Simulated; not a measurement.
Take the following structure.

```cif
data_structure
_symmetry_space_group_name_H-M 'P 1'
_symmetry_Int_Tables_number 1
_cell_length_a 3.1882
_cell_length_b 3.1882
_cell_length_c 14.0444
_cell_angle_alpha 90.000
_cell_angle_beta 90.000
_cell_angle_gamma 120.000
_cell_volume 123.63
loop_
_atom_site_label
_atom_site_type_symbol
_atom_site_fract_x
_atom_site_fract_y
_atom_site_fract_z
_atom_site_occupancy
W1 W 0.33333 0.66667 0.25000 1
W2 W 0.66667 0.33333 0.75000 1
S1 S 0.33333 0.66667 0.63814 1
S2 S 0.66667 0.33333 0.13814 1
S3 S 0.33333 0.66667 0.86186 1
S4 S 0.66667 0.33333 0.36186 1
```

What would you see if this were drawn?

Answer. It has the composition WS2. Its lattice is primitive hexagonal, its space group P6_3/mmc (No. 194). Prototype: 2H molybdenite (MoS₂) type. The cell holds 6 atoms (2 W, 4 S), Z = 2. The W atoms are each bonded to six S in a trigonal prismatic arrangement at 2.42 Å. S is linked to three W in a trigonal pyramidal arrangement at 2.42 Å. Some metal-metal contacts may not be counted. The contacts within bonding distance build WS2 layers parallel to (001).

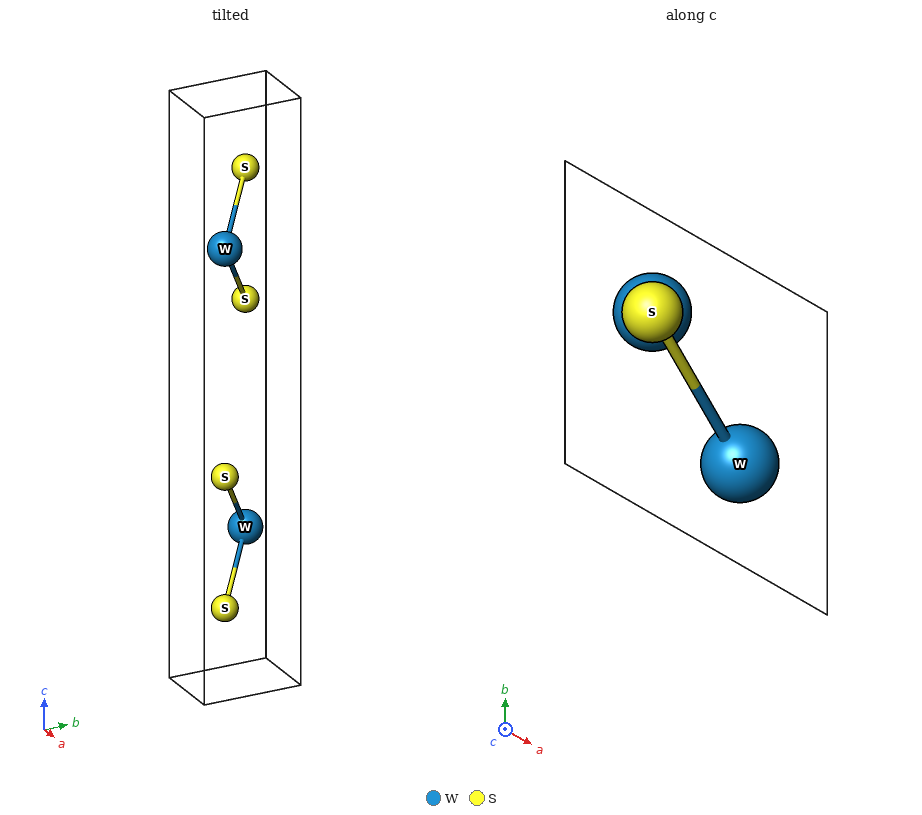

Structure drawing (ball-and-stick), viewed slightly off an axis and along the c axis. One conventional unit cell is framed, with atoms on its boundary repeated.

The structure was taken from a structure as deposited in the Crystallography Open Database. The geometry comes from a coarse first relaxation with the program, DFT PBE, scalar-relativistic, plane waves, PAW.

A run of the PBE cell relaxation behind this (6 atoms in its input) needed 53 s (wall time) on one thread of Intel Xeon at 2.5 GHz (Skylake/Cascade Lake), with a peak memory of 0.41 GiB. Launch command: `dft run input.yaml --threads 1 --pin off --max-ram 2560MiB --backend cpu --events-out ev --progress --plain --runs-dir out`. The host was shared, and the program was a development build.
